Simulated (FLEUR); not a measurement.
# Energy of HfOs along an even scaling of the cell

System: HfOs (2 atoms in the cell).
Method: Kohn-Sham DFT of a periodic cell, PBE, all-electron, no spin polarisation (FLEUR MaX-R8.1 (later development tree)).

The 7 runs differ only in the geometry, by an even scaling of the cell at fixed fractional positions. The structure derives from an entry of the Crystallography Open Database.

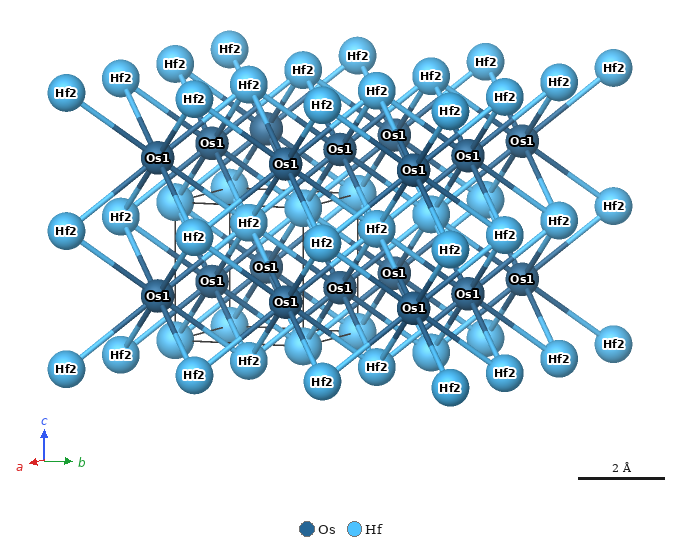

Figure 1. The structure of run 4 (ball-and-stick view of the cell of the calculation, repeated 3 × 3 × 2, seen slightly off an axis; atoms are numbered from 1 in the order of the input).

**Input of run 4**
```
<?xml version="1.0" encoding="UTF-8" standalone="no"?>
<fleurInput fleurInputVersion="0.39">
   <comment>
      HfOs                                                                                                
   </comment>
   <calculationSetup>
      <cutoffs Kmax="4.12" Gmax="12.8" GmaxXC="12.8" numbands="0"/>
      <scfLoop itmax="60" minDistance="0.00001" maxIterBroyd="15" imix="Anderson" alpha="0.05" precondParam="0.0" spinf="2.0" sdNocoIR="T"/>
      <coreElectrons ctail="T" frcor="F" kcrel="0" coretail_lmax="0"/>
      <xcFunctional name="pbe" relativisticCorrections="F"/>
      <magnetism jspins="1"/>
      <soc l_soc="F" theta="0.0" phi="0.0" spav="F"/>
      <expertModes spex="0" secvar="F"/>
      <geometryOptimization l_f="T" forcealpha="1.0" forcemix="BFGS" epsdisp="0.0005" epsforce="0.0002"/>
      <ldaU l_linMix="F" mixParam="0.05" spinf="1.0"/>
   </calculationSetup>
   <cell>
      <bzIntegration valenceElectrons="56.0" mode="hist" fermiSmearingEnergy="0.00183747">
         <kPointListSelection listName="default-1"/>
         <!-- k-points included here -->
         <xi:include xmlns:xi="http://www.w3.org/2001/XInclude" href="kpts.xml"> </xi:include>
      </bzIntegration>
      <!-- symmetry operations included here -->
      <xi:include xmlns:xi="http://www.w3.org/2001/XInclude" href="sym.xml"> </xi:include>
      <bulkLattice scale="1.0">
         <bravaisMatrix>
            <row-1>    6.1208229175793996     0.0000000000000000     0.0000000000000000</row-1>
            <row-2>    0.0000000000000000     6.1208229175793996     0.0000000000000000</row-2>
            <row-3>    0.0000000000000000     0.0000000000000000     6.1208229175793996</row-3>
         </bravaisMatrix>
      </bulkLattice>
   </cell>
   <atomSpecies>
      <species name="Osmium (Os)" element="Os" atomicNumber="76">
         <mtSphere radius="2.38" gridPoints="811" logIncrement="0.016"/>
         <atomicCutoffs lmax="10" lnonsphr="8"/>
         <electronConfig flipSpins="F">
            <coreConfig>(1s1/2) (2s1/2) (2p1/2) (2p3/2) (3s1/2) (3p1/2) (3p3/2) (4s1/2) (3d3/2) (3d5/2) (4p1/2) (4p3/2) (4d3/2) (4d5/2)</coreConfig>
            <valenceConfig>(5s1/2) (5p1/2) (5p3/2) (6s1/2) (4f5/2) (4f7/2) (5d3/2) (5d5/2)</valenceConfig>
            <stateOccupation state="(5d3/2)" spinUp="1.200000" spinDown="1.200000"/>
            <stateOccupation state="(5d5/2)" spinUp="1.800000" spinDown="1.800000"/>
         </electronConfig>
         <energyParameters s="6" p="6" d="5" f="5"/>
         <lo type="SCLO" l="0" n="5" eDeriv="0"/>
         <lo type="SCLO" l="1" n="5" eDeriv="0"/>
         <lo type="SCLO" l="1" n="5" eDeriv="1"/>
         <lo type="SCLO" l="3" n="4" eDeriv="0"/>
         <lo type="SCLO" l="3" n="4" eDeriv="1"/>
         <lo type="SCLO" l="2" n="5" eDeriv="2"/>
      </species>
      <species name="Hafnium (Hf)" element="Hf" atomicNumber="72">
         <mtSphere radius="2.38" gridPoints="811" logIncrement="0.016"/>
         <atomicCutoffs lmax="10" lnonsphr="8"/>
         <electronConfig flipSpins="F">
            <coreConfig>(1s1/2) (2s1/2) (2p1/2) (2p3/2) (3s1/2) (3p1/2) (3p3/2) (4s1/2) (3d3/2) (3d5/2) (4p1/2) (4p3/2) (4d3/2) (4d5/2)</coreConfig>
            <valenceConfig>(5s1/2) (5p1/2) (5p3/2) (6s1/2) (4f5/2) (4f7/2) (5d3/2) (5d5/2)</valenceConfig>
            <stateOccupation state="(5d3/2)" spinUp="0.400000" spinDown="0.400000"/>
            <stateOccupation state="(5d5/2)" spinUp="0.600000" spinDown="0.600000"/>
         </electronConfig>
         <energyParameters s="6" p="6" d="5" f="4"/>
         <lo type="SCLO" l="0" n="5" eDeriv="0"/>
         <lo type="SCLO" l="1" n="5" eDeriv="0"/>
         <lo type="SCLO" l="2" n="5" eDeriv="2"/>
         <lo type="SCLO" l="3" n="4" eDeriv="2"/>
      </species>
   </atomSpecies>
   <atomGroups>
      <atomGroup species="Osmium (Os)">
         <relPos label="                   1">1.000/2.000 1.000/2.000 1.000/2.000</relPos>
         <force calculate="T" relaxXYZ="TTT"/>
      </atomGroup>
      <atomGroup species="Hafnium (Hf)">
         <relPos label="                   2">.0000000000 .0000000000 .0000000000</relPos>
         <force calculate="T" relaxXYZ="TTT"/>
      </atomGroup>
   </atomGroups>
   <output dos="F" band="F" slice="F">
      <checks vchk="F" cdinf="F"/>
      <bandDOS minEnergy="-.5*Htr" maxEnergy="0.5*Htr" sigma="0.015" storeEVData="T"/>
      <vacuumDOS vacdos="F" integ="F" star="F" nstars="0" locx1="0.0" locy1="0.0" locx2="0.0" locy2="0.0" nstm="0" tworkf="0.0"/>
      <unfoldingBand unfoldBand="F" supercellX="1" supercellY="1" supercellZ="1"/>
      <plotting iplot="0" polar="F">
         <plot TwoD="T" vec1="  1.0  0.0  0.0" vec2="  0.0  1.0  0.0" vec3="  0.0  0.0  1.0" zero="  0.0  0.0  0.0" file="plot"/>
      </plotting>
      <chargeDensitySlicing numkpt="0" minEigenval="0.0" maxEigenval="0.0" nnne="0" pallst="F"/>
      <specialOutput eonly="F"/>
      <moessbauerParams electricFieldGradient="T" isomerShift="T" coreHyperfine="T" valenceHyperfine="T"/>
      <magneticCircularDichroism mcd="F" energyLo="-10.0" energyUp="0.0"/>
   </output>
  <!-- We include the file relax.xml here to enable relaxations (see documentation) -->
  <xi:include xmlns:xi="http://www.w3.org/2001/XInclude" href="relax.xml"> <xi:fallback/> </xi:include>
</fleurInput>
```

Command:
```bash
inpgen -f crystal.txt -profile fastHighL; fleur_MPI
```

Lattice vectors (Å) and fractional positions of run 4:
```
   3.239000    0.000000    0.000000
   0.000000    3.239000    0.000000
   0.000000    0.000000    3.239000
Os  0.500000  0.500000  0.500000
Hf  0.000000  0.000000  0.000000
```

Run 6 has the same physical settings and fractional positions; its lattice vectors (Å) are:
```
   3.281623    0.000000    0.000000
   0.000000    3.281623    0.000000
   0.000000    0.000000    3.281623
```

**Results, with one run withheld**

| run | volume per atom (Å³) | free energy per atom, from the lowest run given (meV) |
| --- | --- | --- |
| 1 | 15.971 | 83.76 |
| 2 | 16.311 | 45.43 |
| 3 | 16.651 | 19.41 |
| 4 | 16.990 | 4.47 |
| 5 | 17.330 | 0.00 |
| 6 | 17.670 | ? |
| 7 | 18.010 | 17.51 |

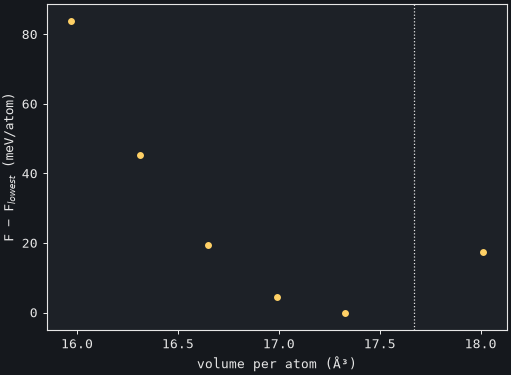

Figure 2. Free energy per atom of the runs given; the dotted line marks run 6.

Estimate the energy of run 6 from the others.

A cubic polynomial in V^(−2/3) (the Birch–Murnaghan form), fitted to the 6 runs given, misses them by at most 0.12 meV per atom. With x = V^(−2/3) − 0.15212 Å⁻², it reads F = 9.2209 + 6707.9 x + 1.208e+06 x² − 5.7666e+05 x³ (meV per atom). At run 6 it gives 4.51 meV per atom, and the run itself gives 4.56. The fit has its minimum at 17.326 Å³ per atom, where V d²F/dV² gives 222 GPa: the bulk modulus at this level, since symmetry fixes the shape and the positions.

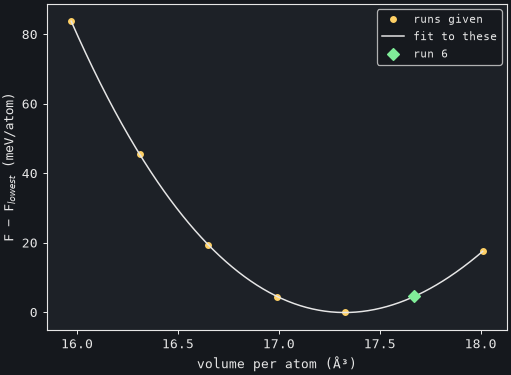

Figure 3. The fit and the withheld run.

**Output (run 6)**
```
Welcome to FLEUR        (www.flapw.de)
      MaX-Release 8.1          (www.max-centre.eu)

 ========== k-point set info ==========
 Selected k-point list: default-1
 k-point list type: mesh
 8 x 8 x 8
 Number of k points: 35

 ------------Calculation Setup---------------------------
 Number of MPI-tasks      :            1
 Number of PE/node        :            1
 Number of OMP-threads    :            1
 Most efficient MPI parallelization for:
           1           5           7          35
 Additional eigenvalue parallelization possible
 Number of basis functions:          384
 Approximate size of matrices (H+S) per k-point:         0.002 GB
 --------------------------------------------------------

 Iteration:     1   Distance:      12.83808274 me/bohr^3

 Iteration:     2   Distance:      11.79582040 me/bohr^3

 Iteration:     3   Distance:       7.72610108 me/bohr^3

 Iteration:     4   Distance:       3.89801927 me/bohr^3

 Iteration:     5   Distance:       3.72655522 me/bohr^3

 Iteration:     6   Distance:       1.05524903 me/bohr^3

 Iteration:     7   Distance:       0.35626741 me/bohr^3

 Iteration:     8   Distance:       0.41547953 me/bohr^3

 Iteration:     9   Distance:       0.08619478 me/bohr^3

 Iteration:    10   Distance:       0.07111170 me/bohr^3

 Iteration:    11   Distance:       0.01287037 me/bohr^3

 Iteration:    12   Distance:       0.00711562 me/bohr^3

 Iteration:    13   Distance:       0.00095731 me/bohr^3

 Iteration:    14   Distance:       0.00026520 me/bohr^3

 Iteration:    15   Distance:       0.00010115 me/bohr^3

 Iteration:    16   Distance:       0.00008444 me/bohr^3

 Iteration:    17   Distance:       0.00004893 me/bohr^3

 Iteration:    18   Distance:       0.00003027 me/bohr^3

 Iteration:    19   Distance:       0.00000525 me/bohr^3

 ********************************************************************
 Run finished successfully
 Stop message:
   all done
 ********************************************************************
```

Notes: Spin–orbit coupling is left out, which matters for Hf and Os.

Wall times with 2 atoms in the input: PBE equation of state (6 runs), 32 to 35 s each; PBE single point, 64 s. They ran on one thread of Arm Neoverse V2. Each time covers all that its run computed. The hosts were shared, so the times are rough.
